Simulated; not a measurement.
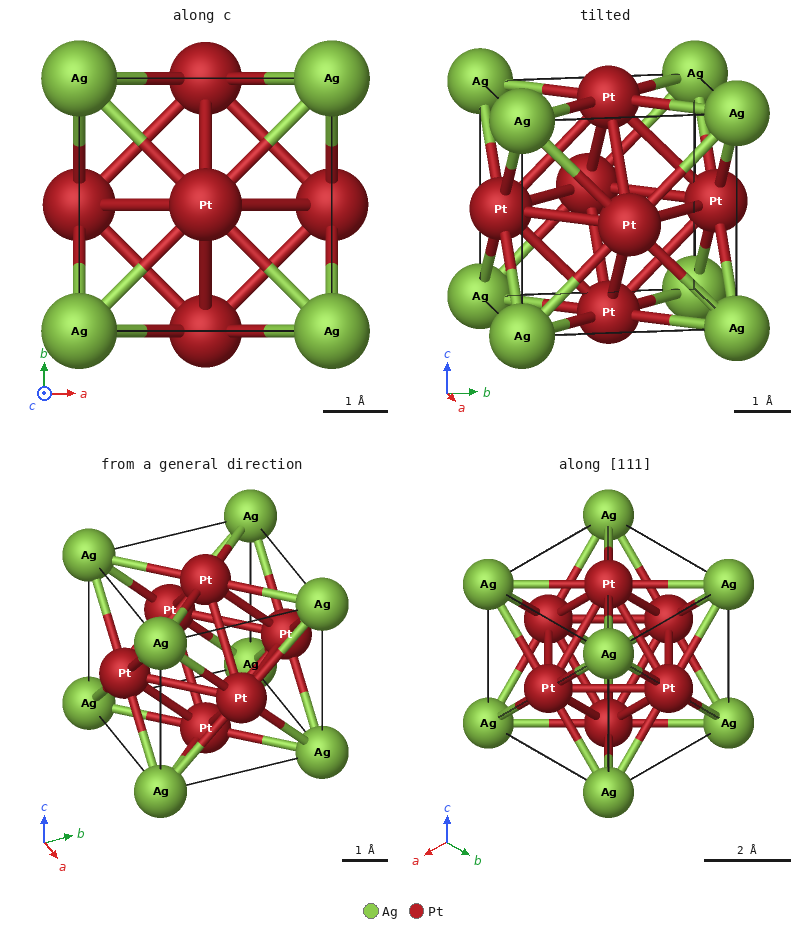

The figure gives a ball-and-stick picture of the atoms, viewed along the c axis, slightly off an axis, from a general direction and along [111]. The outline marks the conventional unit cell.

Unit-cell dimensions: a = 3.97 Å, b = 3.97 Å, c = 3.97 Å, α = 90.00°, β = 90.00°, γ = 90.00°.

**Determine the stoichiometry.**

AgPt₃. The cell holds 1 Ag, 3 Pt, counting shared atoms by their share.

**Name the space group.**

Pm-3m (No. 221), with Ag on 1a and Pt on 3c.

**Which known structure type is this?**

Cu₃Au (L1₂) type.

**What extended units do the bonds make?**

The bonds build a three-dimensional framework.

It goes back to a structure as deposited in the Crystallography Open Database. Earlier steps of the study, as a rule a relaxation of our own, may have changed the cell and positions, so they can lie some per cent off the listed ones. The program was used for an electronic-structure calculation on it.

Timing: the r2SCAN single point behind this (4 atoms in its input) took 75 s (wall time) on one thread of Arm Neoverse V1, with a peak memory of 0.58 GiB. The host was shared, and the program was a development build.
